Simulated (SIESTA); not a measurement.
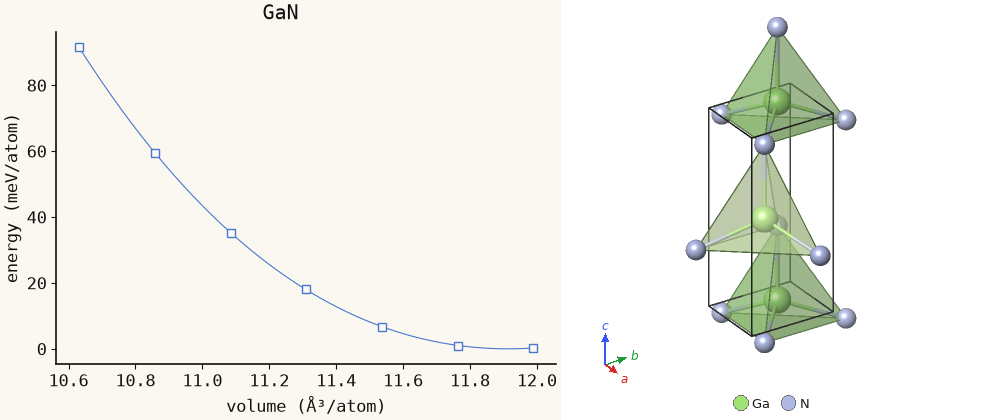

Calculation (SIESTA 5.4.2): DFT in numerical atomic orbitals with pseudopotentials, non-collinear spins; energies at scaled volumes of the given cell, shape and fractions fixed, counted from the fit's minimum, third-order Birch-Murnaghan fit. Level: PBE, spin-orbit coupling, noncollinear.

- k mesh: 8×8×4
- occupations: Fermi–Dirac
- smearing width: 0.05 eV
- potentials: PseudoDojo 0.4 standard, converted to PSML, two zetas on semicore shells
- program settings: basis DZP, mesh cutoff 800 Ry

Cell as given: a = 3.180 Å, b = 3.180 Å, c = 5.166 Å, α = 90.00°, β = 90.00°, γ = 120.00°; 4 atoms.

Figure. Energy against volume for GaN, space group P6_3mc (No. 186). The conventional cell is drawn beside the plot.

A third-order Birch–Murnaghan fit gives V0 = 11.91 Å³/atom, B0 = 170 GPa and B′ = 4.9. The energy falls from 91.47 meV/atom at volume 10.63 Å³/atom to 0.29 meV/atom at 11.99 Å³/atom.

Limits of the calculation: the atomic fractions, and in a volume scan the shape, are frozen while scaling, which makes layered, chain and framework solids too stiff.

Input file:
```
from ase import Atoms
from ase.calculators.siesta import Siesta
from ase.units import Ry, GPa
from ase.eos import EquationOfState

atoms = Atoms(
    ['Ga', 'Ga', 'N', 'N'],
    cell=[
        [3.18, 0.0, 0.0],
        [-1.59, 2.753960784, 0.0],
        [0.0, 0.0, 5.166],
    ],
    scaled_positions=[
        [0.6666666667, 0.3333333333, 0.5],
        [0.3333333333, 0.6666666667, 0.0],
        [0.6666666667, 0.3333333333, 0.875],
        [0.3333333333, 0.6666666667, 0.375],
    ],
    pbc=True,
)

fdf = {
    'SCFMustConverge': False,
    'DM.InitSpin': ['  1   0.000     0.00     0.00', '  2   0.000     0.00     0.00', '  3   0.000     0.00     0.00', '  4   0.000     0.00     0.00'],
    'WriteOrbMom': 'true',
    'OccupationFunction': 'FD',
    'ElectronicTemperature': '0.05 eV',
    'MaxSCFIterations': '120',
    'SCF.Mixer.Method': 'Pulay',
    'SCF.Mixer.Weight': '0.25',
    'SCF.Mixer.History': '8',
    'SCF.DM.Tolerance': '5.0e-05',
    'SCF.H.Tolerance': '1.0e-03 eV',
    'WriteForces': 'true',
    'Charge.Mulliken': 'end',
    'PAO.Basis': ['Ga.1 4', 'n=4 0 2', '  6.575 0.000', 'n=4 1 2', '  9.448 0.000', 'n=3 2 2', '  3.590 0.000', 'n=4 2 1', '  9.448'],
}
calc = Siesta(
    label="GaN",
    command="siesta < PREFIX.fdf > PREFIX.out",
    pseudo_path="pseudos",
    pseudo_qualifier="",
    xc=('GGA', 'PBE'),
    basis_set="DZP",
    mesh_cutoff=800 * Ry,
    energy_shift=0.003 * Ry,
    kpts=[8, 8, 4],
    spin="spin-orbit",
    fdf_arguments=fdf,
)
atoms.calc = calc

cell0 = atoms.cell.copy()
volumes, energies = [], []
for x in [0.94, 0.96, 0.98, 1.0, 1.02, 1.04, 1.06]:
    atoms.set_cell(cell0 * x ** (1 / 3), scale_atoms=True)
    volumes.append(atoms.get_volume() / len(atoms))
    energies.append(atoms.get_potential_energy(force_consistent=True) / len(atoms))
    print(f"V = {volumes[-1]:.5f} A^3/atom   F = {energies[-1]:.6f} eV/atom", flush=True)
v0, e0, b0 = EquationOfState(volumes, energies, eos="birchmurnaghan").fit()
print(f"v0 = {v0:.4f} A^3/atom, e0 = {e0:.5f} eV/atom, B0 = {b0 / GPa:.1f} GPa")
```

Run as:
```bash
python run.py
```

Time and hardware: the PBE equation of state with spin-orbit coupling behind this (4 atoms in its input) took 41 min (wall time) on one thread of Intel Xeon 6975P-C (Granite Rapids). The host was shared, so the time is rough.
